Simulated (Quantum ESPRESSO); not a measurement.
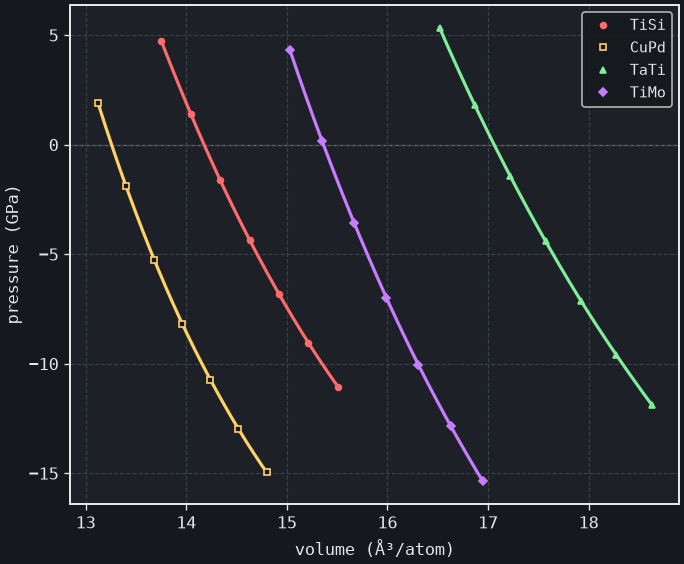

Plotted: pressure against volume, with one curve for each compound, for CuPd, TaTi, TiMo and TiSi (all in space group Cmmm (No. 65)).

Method: plane-wave DFT, no spin polarisation; energies at scaled volumes of the given cell, shape and fractions fixed, counted from the fit's minimum, third-order Birch-Murnaghan fit (Quantum ESPRESSO 7.5). Level: PBEsol.

- occupations: Fermi–Dirac
- smearing width: 0.05 eV
- potentials: GBRV 1.5 PBEsol

Settings that differ: TiSi: density cutoff 4900 eV, wave cutoff 612 eV, k mesh 10×10×7; CuPd: density cutoff 6100 eV, wave cutoff 762 eV, k mesh 11×11×7; TaTi: density cutoff 6100 eV, wave cutoff 762 eV, k mesh 10×10×6; TiMo: density cutoff 4900 eV, wave cutoff 612 eV, k mesh 10×10×6.

Order the curves by fitted equilibrium volume, smallest first.

CuPd 13.277, TiSi 14.179, TiMo 15.384, TaTi 17.063 Å³/atom.

Order the curves by fitted bulk modulus, smallest first.

TiSi 147.0, TaTi 156.6, CuPd 180.4, TiMo 188.1 GPa.

For TiSi: what does the pressure do across the range?

It falls from 4.73 GPa at volume 13.75 Å³/atom to −11.05 GPa at 15.51 Å³/atom, and changes sign near 14.18 Å³/atom.

For CuPd: how does the pressure vary with volume?

It falls from 1.90 GPa at volume 13.12 Å³/atom to −14.95 GPa at 14.80 Å³/atom, and changes sign near 13.26 Å³/atom.

For TaTi: read off the course of the pressure.

It falls from 5.34 GPa at volume 16.52 Å³/atom to −11.87 GPa at 18.63 Å³/atom, and changes sign near 17.06 Å³/atom.

Caveats: shape and atomic fractions are frozen while scaling, which makes layered, chain and framework solids too stiff.

Timing: 4 timed runs behind this (PBEsol equation of state; inputs of 2 atoms) took 82 s to 3.6 min of wall time each, on 2 MPI ranks of various AMD EPYC and Arm Neoverse processors. Launch command: `OMP_NUM_THREADS=1 mpirun -n 2 pw.x -nk 2 -in pw.in > pw.out`. The hosts were shared with other jobs.
